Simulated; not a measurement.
```
Ti
1.0
     1.92850   -1.92850    0.00000
     1.92850    1.92850    0.00000
     0.00000    0.00000    3.95850
Ti
2
Cartesian
  0.0000 0.0000 0.0000
  1.9285 0.0000 1.9792
```

Space group I4/mmm; changed on purpose from its base cell (strain -0.050 along x and y, -0.025 along z, atoms carried along); computed pressure about 24 GPa in this cell; computed without spin polarisation.

Method: DFT r2SCAN, scalar-relativistic, plane waves, PAW.

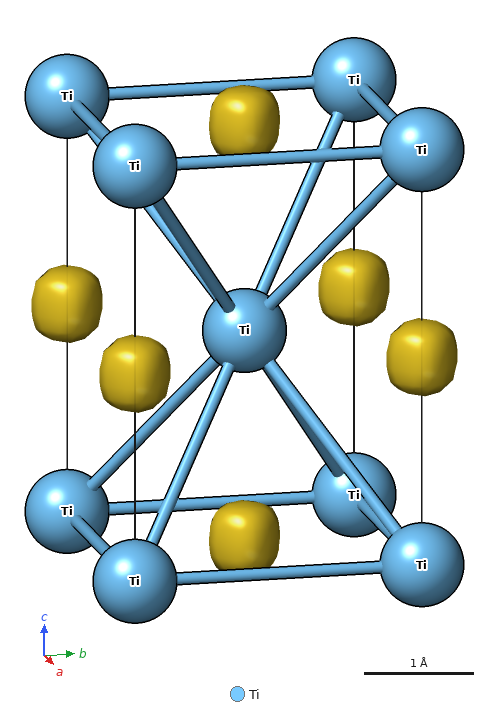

Ti. Isosurface of the ELF at 0.7 (yellow), seen slightly off an axis. Core shells and regions of very low density are left out. Sticks mark near contacts.

Question: Identify the bonds, lone pairs and shells in this picture.

Answer: At this value the surface marks out two pockets between the atoms, centred on no nucleus (multi-centre or interstitial), counted in one cell of 2 atoms. Regions shared between cells count once. There are no localised bonds or lone pairs at this value.

Values along some short contacts:
Ti–Ti (2.73 Å): the ELF is about 0.20 at the midpoint; no localised pair shows between them.

Run time: the r2SCAN single point behind this took 17 s on one thread of Arm Neoverse V1, with a peak memory of 0.43 GiB. Command: `dft run input.yaml --threads 1 --pin off --max-ram 2560MiB --backend cpu --events-out ev --progress --plain --runs-dir out`. The host was shared with other jobs. The program was a development build.
